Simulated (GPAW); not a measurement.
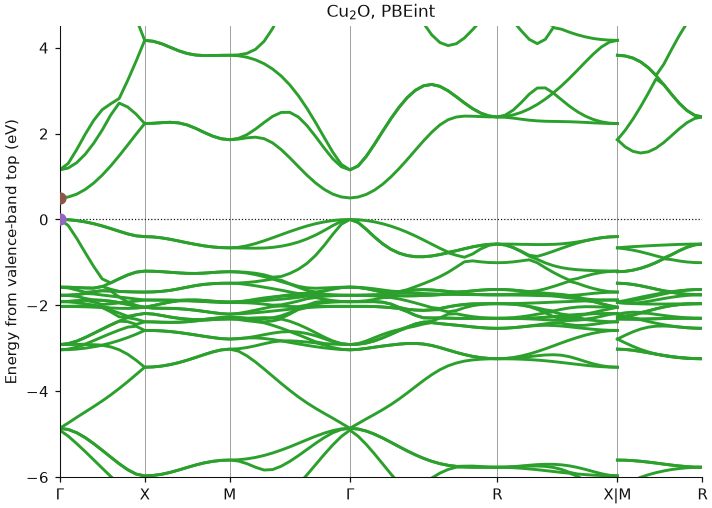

Describe the figure.

Band structure of Cu₂O, space group Pn-3m (No. 224), 6 atoms in the cell (cubic a = 4.260 Å). Level of theory: PBEint, PAW data sets generated in the run's folder for this functional, no spin polarisation, no spin-orbit coupling, 5×5×5 k mesh, 800 eV cutoff, Fermi-Dirac smearing of 0.05 eV; code GPAW 26.7.0. Energies are counted from the top of the valence band.

A semiconductor. The gap along this path is 0.50 eV and direct: both edges lie at Γ. Three bands meet at the valence-band top at Γ: it is triply degenerate (spin aside). The top valence band spans 0.8 eV and the lowest conduction band 1.9 eV. The direct gaps are 0.50 eV at Γ, 2.63 eV at X and 2.96 eV at R.

LDA, GGA and most meta-GGA functionals understate gaps.

The PBEint band structure behind this (6 atoms in its input) took 4.1 min of wall time on one thread of Arm Neoverse V2. The host was shared, so the time is rough.
